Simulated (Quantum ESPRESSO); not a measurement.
## Electronic-structure run, with input and output: GaAs (part 2 of 2)

Continued. System: GaAs (F-43m, 2 atoms in the cell). Method: Kohn-Sham DFT of a periodic cell, PBE, PseudoDojo 0.4.1 SR PBE standard, no spin polarisation (Quantum ESPRESSO 7.5); cutoff 1142.88 eV, 8×8×8 k-mesh, fermi-dirac of 0.05 eV. The structure derives from an entry of the Crystallography Open Database.

Geometry of the input (Å; fractional positions):
```
0.0000  2.8268  2.8268
2.8268  0.0000  2.8268
2.8268  2.8268  0.0000
As 0.7500  0.7500  0.7500
Ga 0.0000  0.0000  0.0000
```

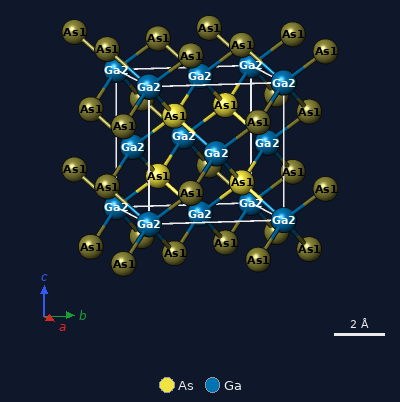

*The input geometry (ball-and-stick view of the cell 4 times as large as that of the calculation, set on its symmetry axes, seen slightly off an axis; neighbours outside the cell are drawn fainter; atoms are numbered from 1 in the order of the input). An atom can appear more than once, as a periodic image.*

The program's output, continued
```
   -26.4128 -26.4128 -26.4128 -26.4033 -26.4033  -6.0131  -6.0131  -6.0131
    -5.9357  -5.9357  -3.9264   8.8004   8.8004   8.8004   9.3161  12.5444
    12.5444  12.5444  16.4060  18.9669  18.9670

          k = 0.0884 0.0884-0.0884 (  3927 PWs)   bands (ev):

   -26.4128 -26.4127 -26.4127 -26.4033 -26.4033  -6.0266  -6.0096  -6.0096
    -5.9359  -5.9359  -3.7441   6.8386   8.5650   8.5650  10.3933  12.8918
    12.8918  13.0029  17.3432  18.1026  18.1026

          k = 0.1768 0.1768-0.1768 (  3951 PWs)   bands (ev):

   -26.4127 -26.4124 -26.4124 -26.4032 -26.4032  -6.0561  -6.0019  -6.0019
    -5.9354  -5.9354  -3.2351   4.6652   8.1239   8.1239  10.2550  13.4096
    13.4096  14.7594  17.7862  17.8598  17.8598

          k = 0.2652 0.2652-0.2652 (  3933 PWs)   bands (ev):

   -26.4126 -26.4121 -26.4121 -26.4031 -26.4031  -6.0825  -5.9958  -5.9958
    -5.9333  -5.9333  -2.5537   2.9199   7.7835   7.7835   9.9285  13.4993
    13.4993  16.4522  17.7948  19.0320  19.0320

          k =-0.3536-0.3536 0.3536 (  3996 PWs)   bands (ev):

   -26.4126 -26.4120 -26.4120 -26.4031 -26.4031  -6.0927  -5.9938  -5.9938
    -5.9318  -5.9318  -2.1658   2.1685   7.6611   7.6611   9.8043  13.4489
    13.4489  16.5702  19.2054  20.7284  20.7284

          k = 0.1768 0.0000 0.0000 (  3931 PWs)   bands (ev):

   -26.4130 -26.4126 -26.4126 -26.4034 -26.4032  -6.0343  -6.0062  -6.0062
    -5.9386  -5.9339  -3.6834   6.8097   8.1447   8.1447  11.1550  11.9085
    13.5035  13.5035  16.8525  17.7111  19.2227

          k = 0.2652 0.0884-0.0884 (  3952 PWs)   bands (ev):

   -26.4130 -26.4123 -26.4123 -26.4034 -26.4030  -6.0577  -5.9997  -5.9981
    -5.9410  -5.9323  -3.2817   5.1715   7.6352   7.6563  11.3355  12.2422
    14.2440  14.3454  16.6819  18.9174  19.0402

          k = 0.3536 0.1768-0.1768 (  3960 PWs)   bands (ev):

   -26.4128 -26.4121 -26.4120 -26.4033 -26.4029  -6.0817  -5.9943  -5.9913
    -5.9401  -5.9308  -2.6409   3.4192   7.0370   7.3645  11.0569  12.9740
    14.3863  15.0170  18.1090  19.0117  19.8504

          k =-0.2652-0.4419 0.4419 (  3966 PWs)   bands (ev):

   -26.4126 -26.4120 -26.4118 -26.4032 -26.4030  -6.0949  -5.9917  -5.9890
    -5.9363  -5.9311  -2.0922   2.3242   6.6068   7.3548  10.8717  13.1497
    14.1192  16.5433  18.4296  20.1559  20.7257

          k =-0.1768-0.3536 0.3536 (  3958 PWs)   bands (ev):

   -26.4125 -26.4120 -26.4120 -26.4031 -26.4031  -6.0912  -5.9919  -5.9910
    -5.9346  -5.9335  -2.2300   2.5780   6.4697   7.6211  10.9047  13.3640
    13.8655  16.5589  18.5238  18.5599  20.4345

          k =-0.0884-0.2652 0.2652 (  3957 PWs)   bands (ev):

   -26.4127 -26.4123 -26.4122 -26.4032 -26.4031  -6.0720  -5.9974  -5.9952
    -5.9379  -5.9335  -2.8722   3.9659   6.7000   8.0811  11.1149  13.5555
    13.5581  14.9346  17.1403  18.5682  19.9163

          k = 0.0000-0.1768 0.1768 (  3931 PWs)   bands (ev):

   -26.4128 -26.4126 -26.4124 -26.4033 -26.4032  -6.0457  -6.0056  -6.0020
    -5.9379  -5.9344  -3.4520   5.6643   7.4412   8.5216  11.0956  12.8861
    13.0198  14.2063  17.0923  18.0539  18.5728

          k = 0.3536 0.0000 0.0000 (  3976 PWs)   bands (ev):

   -26.4133 -26.4119 -26.4119 -26.4036 -26.4028  -6.0766  -5.9890  -5.9890
    -5.9473  -5.9296  -3.0002   4.7135   7.1134   7.1134  10.7902  12.0741
    15.4197  15.4197  16.2532  19.9861  20.2386

          k = 0.4419 0.0884-0.0884 (  3973 PWs)   bands (ev):

   -26.4133 -26.4117 -26.4116 -26.4036 -26.4027  -6.0953  -5.9827  -5.9808
    -5.9499  -5.9278  -2.4554   3.5388   6.3893   6.7829  10.9237  12.1322
    15.2416  16.0113  18.3033  20.6945  20.9934

          k =-0.1768-0.5303 0.5303 (  3964 PWs)   bands (ev):

   -26.4130 -26.4117 -26.4115 -26.4035 -26.4027  -6.1045  -5.9830  -5.9777
    -5.9464  -5.9289  -1.8778   2.5350   5.5707   6.7648  11.0104  13.5100
    15.0434  15.7685  19.1922  20.8807  21.4198

          k =-0.0884-0.4419 0.4419 (  3969 PWs)   bands (ev):

   -26.4126 -26.4119 -26.4116 -26.4032 -26.4029  -6.1021  -5.9860  -5.9801
    -5.9404  -5.9335  -1.7855   2.4082   5.1564   7.0608  11.2156  14.2589
    15.2560  16.1629  17.3747  18.5733  21.4448

          k = 0.0000-0.3536 0.3536 (  3955 PWs)   bands (ev):

   -26.4124 -26.4121 -26.4119 -26.4031 -26.4031  -6.0898  -5.9898  -5.9879
    -5.9376  -5.9354  -2.2901   3.1622   5.4424   7.5827  11.5368  14.4270
    14.4716  14.6493  17.2190  19.1672  21.5239

          k = 0.5303-0.0000 0.0000 (  3988 PWs)   bands (ev):

   -26.4136 -26.4113 -26.4113 -26.4037 -26.4025  -6.1115  -5.9713  -5.9713
    -5.9572  -5.9252  -2.0414   2.8945   6.3832   6.3832  10.2705  11.1033
    17.5479  17.5479  18.1874  21.2209  22.4083

          k =-0.0884-0.6187 0.6187 (  3980 PWs)   bands (ev):

   -26.4135 -26.4112 -26.4112 -26.4037 -26.4025  -6.1181  -5.9708  -5.9675
    -5.9562  -5.9254  -1.5867   2.2600   5.6920   6.2972  10.5142  11.4757
    17.2968  17.7910  19.5430  21.3488  21.7386

          k = 0.0000-0.5303 0.5303 (  3953 PWs)   bands (ev):

   -26.4130 -26.4115 -26.4113 -26.4035 -26.4026  -6.1131  -5.9778  -5.9706
    -5.9493  -5.9294  -1.4659   2.1774   4.9469   6.5460  10.7698  13.4439
    16.7625  16.8737  17.4714  19.3853  23.0806

          k =-0.7071 0.0000 0.0000 (  3984 PWs)   bands (ev):

   -26.4137 -26.4110 -26.4110 -26.4038 -26.4023  -6.1244  -5.9637  -5.9637
    -5.9615  -5.9234  -1.4293   1.9901   6.1267   6.1267  10.2729  10.4651
    18.9767  18.9767  19.7783  22.1216  22.2424

          k = 0.3536 0.1768 0.0000 (  3970 PWs)   bands (ev):

   -26.4130 -26.4120 -26.4120 -26.4034 -26.4029  -6.0785  -5.9925  -5.9898
    -5.9437  -5.9307  -2.8064   4.1223   6.4082   7.5037  11.8502  12.3295
    14.1712  15.1392  17.2861  19.7508  20.2539

          k =-0.2652-0.4419 0.6187 (  3969 PWs)   bands (ev):

   -26.4127 -26.4120 -26.4117 -26.4033 -26.4029  -6.0950  -5.9888  -5.9832
    -5.9423  -5.9310  -2.1765   2.9153   5.7537   7.0682  11.8890  13.0052
    14.3417  15.7262  18.3428  19.6600  21.1021

          k =-0.1768-0.3536 0.5303 (  3956 PWs)   bands (ev):

   -26.4125 -26.4121 -26.4115 -26.4033 -26.4029  -6.1012  -5.9881  -5.9808
    -5.9399  -5.9323  -1.8250   2.3214   5.5794   6.8665  11.8324  12.9782
    15.1527  16.4978  17.3363  20.4437  20.9704

          k =-0.1768-0.5303 0.7071 (  3979 PWs)   bands (ev):

   -26.4132 -26.4116 -26.4113 -26.4036 -26.4026  -6.1075  -5.9788  -5.9737
    -5.9511  -5.9275  -1.9279   2.7591   5.7632   6.3284  11.4531  12.0076
    15.0912  17.4616  18.8391  20.6469  22.1604

          k =-0.0884-0.4419 0.6187 (  3975 PWs)   bands (ev):

   -26.4128 -26.4118 -26.4112 -26.4035 -26.4027  -6.1103  -5.9812  -5.9715
    -5.9471  -5.9305  -1.5333   2.2757   5.1435   6.1514  11.8055  13.5136
    14.7078  16.6514  18.2599  21.0272  21.7402

          k = 0.0000-0.3536 0.5303 (  3975 PWs)   bands (ev):

   -26.4125 -26.4121 -26.4113 -26.4033 -26.4028  -6.1052  -5.9851  -5.9749
    -5.9432  -5.9330  -1.6732   2.4444   5.0005   6.4929  12.1448  14.0465
    14.2414  16.5288  17.5331  19.2627  22.9092

          k =-0.7071 0.1768-0.0000 (  3972 PWs)   bands (ev):

   -26.4133 -26.4114 -26.4110 -26.4037 -26.4025  -6.1185  -5.9723  -5.9677
    -5.9534  -5.9268  -1.4009   2.0777   5.6628   5.7592  11.3676  11.5662
    16.9539  17.1591  19.8153  21.1335  22.1636

          k =-0.7071 0.3536 0.0000 (  3972 PWs)   bands (ev):

   -26.4126 -26.4122 -26.4110 -26.4034 -26.4027  -6.1117  -5.9816  -5.9692
    -5.9460  -5.9321  -1.3720   2.1769   5.2701   5.4636  13.4258  13.5272
    14.2211  14.8550  19.8755  21.0835  22.1202

     the Fermi energy is     9.0875 ev

!    total energy              =    -365.12897296 Ry
     estimated scf accuracy    <          5.2E-12 Ry
     smearing contrib. (-TS)   =      -0.00000185 Ry
     internal energy E=F+TS    =    -365.12897111 Ry

     The total energy is F=E-TS. E is the sum of the following terms:
     one-electron contribution =    -192.05593449 Ry
     hartree contribution      =     114.72141028 Ry
     xc contribution           =     -89.44161312 Ry
     ewald contribution        =    -198.35283378 Ry

     convergence has been achieved in   9 iterations

     Forces acting on atoms (cartesian axes, Ry/au):

     atom    1 type  1   force =    -0.00000000   -0.00000000   -0.00000000
     atom    2 type  2   force =     0.00000000    0.00000000    0.00000000

     Total force =     0.000000     Total SCF correction =     0.000000

     Computing stress (Cartesian axis) and pressure

          total   stress  (Ry/bohr**3)                   (kbar)     P=       33.78
   0.00022961   0.00000000   0.00000000           33.78        0.00        0.00
   0.00000000   0.00022961   0.00000000            0.00       33.78        0.00
   0.00000000   0.00000000   0.00022961            0.00        0.00       33.78

=------------------------------------------------------------------------------=
   JOB DONE.
=------------------------------------------------------------------------------=
```

File pp_elf.out
```
This program is part of the open-source Quantum ESPRESSO suite
     for quantum simulation of materials; please cite
         "P. Giannozzi et al., J. Phys.:Condens. Matter 21 395502 (2009);
         "P. Giannozzi et al., J. Phys.:Condens. Matter 29 465901 (2017);
         "P. Giannozzi et al., J. Chem. Phys. 152 154105 (2020);
          URL
     in publications or presentations arising from this work. More details at

     ./tmp/pwscf.save/

     IMPORTANT: XC functional enforced from input :
     Exchange-correlation= PBE
                           (   1   4   3   4   0   0   0)
     Any further DFT definition will be discarded
     Please, verify this is what you really want

     G-vector sticks info
     --------------------
     sticks:   dense  smooth     PW     G-vecs:    dense   smooth      PW
     Sum        1333    1333    379                31775    31775    5029

     Using Slab Decomposition

     Calling punch_plot, plot_num =   8
     Message from routine do_elf_kin:
     elf/kin + US not fully implemented
     Writing data to file  elf.dat
     Reading data from file  elf.dat

     Writing data to be plotted to file elf.cube
     Plot Type: 3D                     Output format: Gaussian cube

=------------------------------------------------------------------------------=
   JOB DONE.
=------------------------------------------------------------------------------=
```

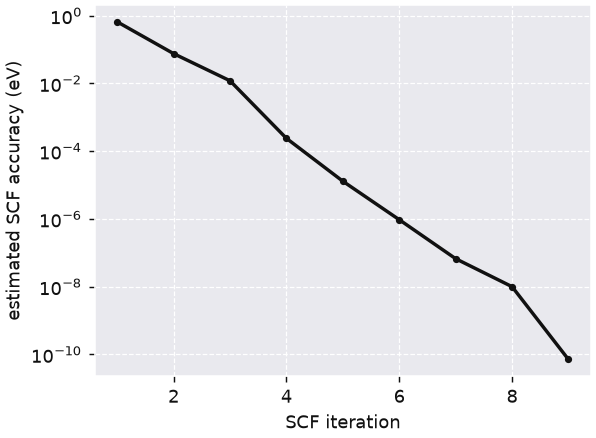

*Convergence of the self-consistent field: estimated SCF accuracy against the iteration.*

The field takes 9 iterations in all.

Results in brief

- outcome: converged
- space group (tolerance 0.01 Å): F-43m (216)
- electrons treated: 28
- free energy: −4967.8328 eV
- Fermi energy: 9.087 eV
- gap on the k-point mesh: 0.52 eV
- gap on the band path: 0.52 eV
- pressure: 3.38 GPa
- largest force (length of the vector): under 0.001 eV/Å
- hardware: 1 thread of Arm Neoverse V1, 24 GiB of memory available, shared host
- wall time: 2.2 min
- peak memory: 0.12 GiB
